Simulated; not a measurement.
## What a change does: geometry relaxation on CaMn2P2

System: CaMn2P2 (P-3m1, 5 atoms in the cell).
Method of the first run: Kohn-Sham DFT of a periodic cell, BLYP with D4, built-in PAW, spin-polarised.

The structure derives from a Materials Project entry. Text and figures count atoms from 1; the logs count them from 0 in places.

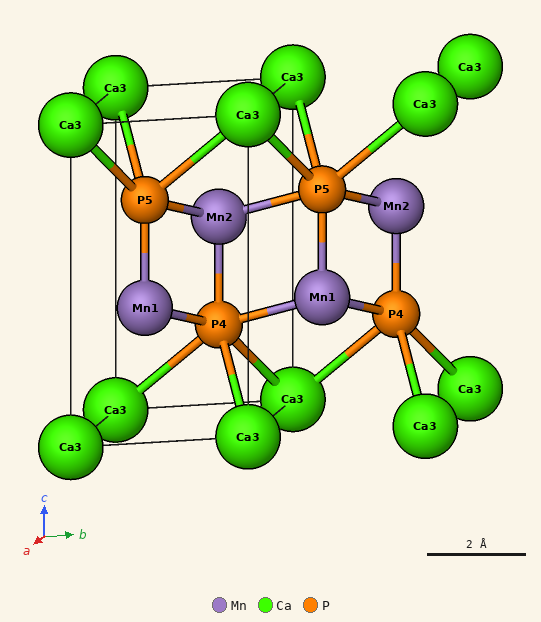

The input geometry (ball-and-stick view of the cell of the calculation, repeated 1 × 2 × 1, seen slightly off an axis; atoms are numbered from 1 in the order of the input).

The input, the first run:
```yaml
crystal:
  lattice:
    - [3.7945547274, 0.0, 0.0]
    - [-1.8972773637, 3.28618079, 0.0]
    - [0.0, 0.0, 6.781744]
  atoms:
    - { symbol: Mn, position: [0.6666666667, 0.3333333333, 0.38335], spin: 4.0 }
    - { symbol: Mn, position: [0.3333333333, 0.6666666667, 0.61665], spin: 4.0 }
    - { symbol: Ca, position: [0.0, 0.0, 0.0] }
    - { symbol: P, position: [0.3333333333, 0.6666666667, 0.281995] }
    - { symbol: P, position: [0.6666666667, 0.3333333333, 0.718005] }
hamiltonian:
  xc: blyp
  pseudopotentials: { kind: paw }
  dispersion: d4
magnetization:
  spin_polarized: true
kpoints:
  mp_grid: { grid: [8, 8, 4] }
scf:
  occupations: { method: fermi_dirac, width: 0.05 }
output:
  forces: true
  stress: true
relax:
  f_tol: 0.01
  max_steps: 40
  cell: { stress_tol: 0.05 }
```

Command:
```bash
dft run input.yaml --threads 2 --pin off --max-ram 5632MiB --backend cpu --events-out ev --progress --plain --runs-dir out
```

Hardware: 2 threads of Intel Xeon @ 2.50GHz (Skylake/Cascade Lake), 189 GiB of memory available, shared host.

Output, shortened to warnings, some set-up lines, iterations and results (the first run):
```
Basis set: ecut = 420 eV, 1643 PW (Γ), exchange–correlation on 54×54×96 points (8 copies of the dense FFT grid, shifted against one another)
Symmetry: 12 space group operations
k-points: 35 of 256
Initial density: superposition of atomic densities (chi_scale 0.1, normalization cell, long waves kept (reshape's long-wave potential 0.13 eV rms))
[...]
SCF iter   1: F=—  HF=-11159.687924 eV  |F-HF|=—  |Δ(HF+E_count)|=         —  Δρ=5.01e-2 (↑5.01e-2 ↓2.70e-2)  dr2=9.09e0  dr2_m=5.81e-1  M=6.570 μB ∫|m|=7.046 μB  β_m=0.30  …
SCF iter   2: F=—  HF=-11158.529390 eV  |F-HF|=—  |Δ(HF+E_count)|=    1.16e0  Δρ=2.70e-2 (↑2.58e-2 ↓2.70e-2)  dr2=2.63e0  dr2_m=3.49e-1  M=6.375 μB ∫|m|=6.865 μB  β_m=0.45  …
SCF iter   3: F=—  HF=-11159.425739 eV  |F-HF|=—  |Δ(HF+E_count)|=   8.96e-1  Δρ=2.94e-2 (↑2.22e-2 ↓2.94e-2)  dr2=4.04e-1  dr2_m=4.66e-1  M=5.654 μB ∫|m|=6.260 μB  β_m=0.73  …
SCF iter   4: F=—  HF=-11160.346014 eV  |F-HF|=—  |Δ(HF+E_count)|=   9.20e-1  Δρ=2.38e-2 (↑1.59e-2 ↓2.38e-2)  dr2=2.63e-1  dr2_m=2.86e-1  M=5.084 μB ∫|m|=5.736 μB  β_m=0.63  …
SCF iter   5: F=—  HF=-11160.932902 eV  |F-HF|=—  |Δ(HF+E_count)|=         —  Δρ=3.87e-2 (↑3.87e-2 ↓2.62e-2)  dr2=1.29e-1  dr2_m=8.02e-1  M=3.927 μB ∫|m|=4.494 μB  β_m=0.86  …
[... 48 lines ...]
SCF iter   7: F=—  HF=-11160.824559 eV  |F-HF|=—  |Δ(HF+E_count)|=   3.44e-9  Δρ=8.12e-8 (↑8.12e-8 ↓7.55e-8)  dr2=1.05e-11  dr2_m=8.71e-13  M=3.702 μB ∫|m|=4.164 μB  β_m=0.94 …
SCF iter   8: F=—  HF=-11160.824559 eV  |F-HF|=—  |Δ(HF+E_count)|=  1.64e-11  Δρ=1.25e-7 (↑1.25e-7 ↓1.25e-7)  dr2=7.44e-11  dr2_m=1.24e-13  M=3.702 μB ∫|m|=4.164 μB  β_m=0.97 …
SCF iter   9: F=-11160.824559 eV  HF=-11160.824559 eV  |F-HF|=0.00e0  |Δ(HF+E_count)|=  9.09e-12  Δρ=7.84e-9 (↑6.26e-9 ↓7.84e-9)  dr2=1.86e-13  dr2_m=3.21e-15  M=3.702 μB …
SCF 5 converged in 9 iterations: F = -11160.824559 eV  dr2 = 1.86e-13
relax step   5: F+E_penalty+E_count = -11160.82455940 eV  Δ(F+E_penalty+E_count) = +2.556e-4 eV  max|allowed force component| = 6.184e-3 eV/Å  Δτ_max = 0.0000 Å  P = -0.037 …
basis re-selected at this cell: Δ(F+E_penalty+E_count) = +2.556e-4 eV, ΔP = -0.005 GPa vs the last step (what re-selecting the basis moved, of the pressure what is left beyond the Pulay correction that the steps carried, after the strain that the cell walked since its last selection, with what the …
SCF converged after 9 iterations
Magnetization: 3.7022 μB (26.8511 up, 23.1489 down)
Absolute magnetization: 4.1663 μB (∫|ρ↑−ρ↓|, with the PAW one-centre terms)
Spin contamination: 0.1168 ħ² per cell (⟨S²⟩ above its minimum at these occupations)
Per-site moments (μB) at R_I (Å): [(1.7792024247419373, 0.9362755808892775), (1.7792024247419376, 0.9362755808892781), (0.00044042113737092185, 1.1855525392537338), (-0.07011279544846175, 0.9362755808892781), (-0.07011279544846154, 0.9362755808892775)]
Free energy (F): -11160.824559 eV
Harris-Foulkes:  -11160.824559 eV  (|F-HF|=0.00e0)
Internal energy: -11160.796352 eV  (E = F + TS)
E sigma→0 (E₀):  -11160.810455 eV
Entropy (-TS):   -0.028208 eV (-5.642 meV/atom)
Fermi energy:    11.815167 eV
--- Per-component energies (eV) ---
  E_band       = -608.485979
  E_kinetic    = 1044.214880
  E_local      = -6127.252802  (includes V_loc(G=0)·N_el)
  E_nonlocal   = 615.337474
  E_hartree    = 2558.250844
  E_xc         = -485.459662
  E_vxc        = -579.477429  (∫ρ·V_xc dr)
  E_paw        = -4635.374302  (= ΣΔE_a)
  E_vpaw       = -677.809799  (= ΣTr[D̂ρ^β])
  E_aug_tail   = -0.000020  (compensation charges beyond the density's cutoff)
  E_ewald      = -4127.542869
  E_disp       = -3.045248  (pairwise vdW)
  E_core_change = 0.075354  (= ΣΔE_core)
  E_smearing   = -0.028208  (= −TS)
  E_closure    = 0.000000  (closes the sum)
  Σ components = -11160.824559   (vs F -11160.824559, Δ=0.00e0)
--- Forces (eV/Å), atoms counted from 1 ---
  atom   1  Mn    -0.00000000     0.00000000    -0.00480148
  atom   2  Mn     0.00000000    -0.00000000     0.00480148
  atom   3  Ca    -0.00000000     0.00000000     0.00000000
  atom   4  P     -0.00000000    -0.00000000     0.00618429
  atom   5  P      0.00000000     0.00000000    -0.00618429
  max |Σ_I F_I| component: 2.31e-18 eV/Å
[...]
```

For the second run the input was changed thus:
```diff
-  xc: blyp
+  xc: pbe
-  dispersion: d4
+  dispersion: d3bj
```

Predict how the results change.

The total energies belong to different models, so their difference says nothing on which is more stable or more accurate. The net moment of the cell goes from 3.70 to 3.59 μB. The volume per atom goes from 16.56 to 16.16 Å³. The functional changes from BLYP to PBE. The SCF takes 58 iterations over all geometry steps against 48.

Output, shortened to warnings, some set-up lines, iterations and results (the second run):
```
Basis set: ecut = 420 eV, 1643 PW (Γ), exchange–correlation on 54×54×96 points (8 copies of the dense FFT grid, shifted against one another)
Symmetry: 12 space group operations
k-points: 35 of 256
Initial density: superposition of atomic densities (chi_scale 0.1, normalization cell, long waves kept (reshape's long-wave potential 0.13 eV rms))
[...]
SCF iter   1: F=—  HF=-11130.588525 eV  |F-HF|=—  |Δ(HF+E_count)|=         —  Δρ=5.48e-2 (↑5.48e-2 ↓2.53e-2)  dr2=1.00e1  dr2_m=6.24e-1  M=6.597 μB ∫|m|=7.111 μB  β_m=0.30  …
SCF iter   2: F=—  HF=-11129.189375 eV  |F-HF|=—  |Δ(HF+E_count)|=    1.40e0  Δρ=2.63e-2 (↑2.63e-2 ↓2.43e-2)  dr2=2.81e0  dr2_m=3.14e-1  M=6.447 μB ∫|m|=6.973 μB  β_m=0.43  …
SCF iter   3: F=—  HF=-11129.784429 eV  |F-HF|=—  |Δ(HF+E_count)|=   5.95e-1  Δρ=2.79e-2 (↑1.95e-2 ↓2.79e-2)  dr2=4.27e-1  dr2_m=3.85e-1  M=5.823 μB ∫|m|=6.450 μB  β_m=0.71  …
SCF iter   4: F=—  HF=-11130.782492 eV  |F-HF|=—  |Δ(HF+E_count)|=   9.98e-1  Δρ=2.27e-2 (↑1.60e-2 ↓2.27e-2)  dr2=2.16e-1  dr2_m=2.73e-1  M=5.140 μB ∫|m|=5.847 μB  β_m=0.78  …
SCF iter   5: F=—  HF=-11131.333110 eV  |F-HF|=—  |Δ(HF+E_count)|=         —  Δρ=3.65e-2 (↑3.65e-2 ↓2.23e-2)  dr2=1.54e-1  dr2_m=6.59e-1  M=4.045 μB ∫|m|=4.657 μB  β_m=0.86  …
[... 60 lines ...]
SCF iter   7: F=—  HF=-11131.270009 eV  |F-HF|=—  |Δ(HF+E_count)|=   1.32e-8  Δρ=2.00e-7 (↑2.00e-7 ↓1.43e-7)  dr2=8.40e-11  dr2_m=5.29e-12  M=3.595 μB ∫|m|=4.073 μB  β_m=0.91 …
SCF iter   8: F=—  HF=-11131.270009 eV  |F-HF|=—  |Δ(HF+E_count)|=  2.15e-10  Δρ=1.07e-7 (↑1.07e-7 ↓4.70e-8)  dr2=2.21e-11  dr2_m=1.22e-12  M=3.595 μB ∫|m|=4.073 μB  β_m=0.96 …
SCF iter   9: F=-11131.270009 eV  HF=-11131.270009 eV  |F-HF|=2.73e-11  |Δ(HF+E_count)|=  2.36e-11  Δρ=8.12e-8 (↑8.12e-8 ↓7.06e-8)  dr2=2.53e-11  dr2_m=4.02e-14  M=3.595 μB …
SCF 6 converged in 9 iterations: F = -11131.270009 eV  dr2 = 2.53e-11
relax step   6: F+E_penalty+E_count = -11131.27000911 eV  Δ(F+E_penalty+E_count) = +5.663e-4 eV  max|allowed force component| = 1.806e-4 eV/Å  Δτ_max = 0.0000 Å  P = -0.002 …
basis re-selected at this cell: Δ(F+E_penalty+E_count) = +5.663e-4 eV, ΔP = -0.005 GPa vs the last step (what re-selecting the basis moved, of the pressure what is left beyond the Pulay correction that the steps carried, after the strain that the cell walked since its last selection, with what the …
SCF converged after 9 iterations
Magnetization: 3.5946 μB (26.7973 up, 23.2027 down)
Absolute magnetization: 4.0750 μB (∫|ρ↑−ρ↓|, with the PAW one-centre terms)
Spin contamination: 0.1154 ħ² per cell (⟨S²⟩ above its minimum at these occupations)
Per-site moments (μB) at R_I (Å): [(1.7254832342486035, 0.9270958028791021), (1.725483234248603, 0.927095802879102), (-0.002430562555848495, 1.1779996657372718), (-0.07005893034531421, 0.927095802879102), (-0.07005893034531437, 0.9270958028791021)]
Free energy (F): -11131.270009 eV
Harris-Foulkes:  -11131.270009 eV  (|F-HF|=2.73e-11)
Internal energy: -11131.244864 eV  (E = F + TS)
E sigma→0 (E₀):  -11131.257437 eV
Entropy (-TS):   -0.025145 eV (-5.029 meV/atom)
Fermi energy:    11.680655 eV
--- Per-component energies (eV) ---
  E_band       = -616.385182
  E_kinetic    = 1043.518805
  E_local      = -6076.965386  (includes V_loc(G=0)·N_el)
  E_nonlocal   = 612.768984
  E_hartree    = 2536.569332
  E_xc         = -493.605047
  E_vxc        = -591.847169  (∫ρ·V_xc dr)
  E_paw        = -4597.046400  (= ΣΔE_a)
  E_vpaw       = -676.999529  (= ΣTr[D̂ρ^β])
  E_aug_tail   = -0.000020  (compensation charges beyond the density's cutoff)
  E_ewald      = -4154.573372
  E_disp       = -1.911761  (pairwise vdW)
  E_smearing   = -0.025145  (= −TS)
  E_closure    = 0.000000  (closes the sum)
  Σ components = -11131.270009   (vs F -11131.270009, Δ=0.00e0)
--- Forces (eV/Å), atoms counted from 1 ---
  atom   1  Mn    -0.00000000    -0.00000000    -0.00018056
  atom   2  Mn    -0.00000000     0.00000000     0.00018056
  atom   3  Ca     0.00000000     0.00000000     0.00000000
  atom   4  P      0.00000000     0.00000000    -0.00017015
  atom   5  P      0.00000000     0.00000000     0.00017015
  max |Σ_I F_I| component: 3.47e-18 eV/Å
--- Stress (GPa, compression-positive) ---
[...]
```

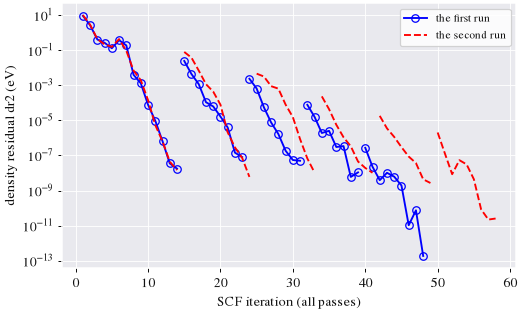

Convergence of the two runs: density residual dr2 against the SCF iteration. A break in a curve parts two SCF passes. The first run takes 48 iterations in all, and the second run takes 58.

The two runs side by side:

| quantity | the first run | the second run |
| --- | --- | --- |
| outcome | converged | converged |
| free energy per atom (eV) | −2232.1649 | −2226.2540 |
| energy per atom, smearing taken to zero (eV) | −2232.1621 | −2226.2515 |
| net moment of the cell (μB) | 3.70 | 3.59 |
| absolute moment of the cell (μB) | 4.17 | 4.08 |
| pressure (GPa) | −0.04 | 0.00 |
| volume per atom (Å³) | 16.56 | 16.16 |
| largest force (eV/Å) | 0.006 | 0.000 |
| SCF iterations | 48 | 58 |
| irreducible k-points | 35 | 35 |
| wall time (shared host) | 72 s | 98 s |

For the first run: Points of doubt noted for this run: forces on files of another functional.
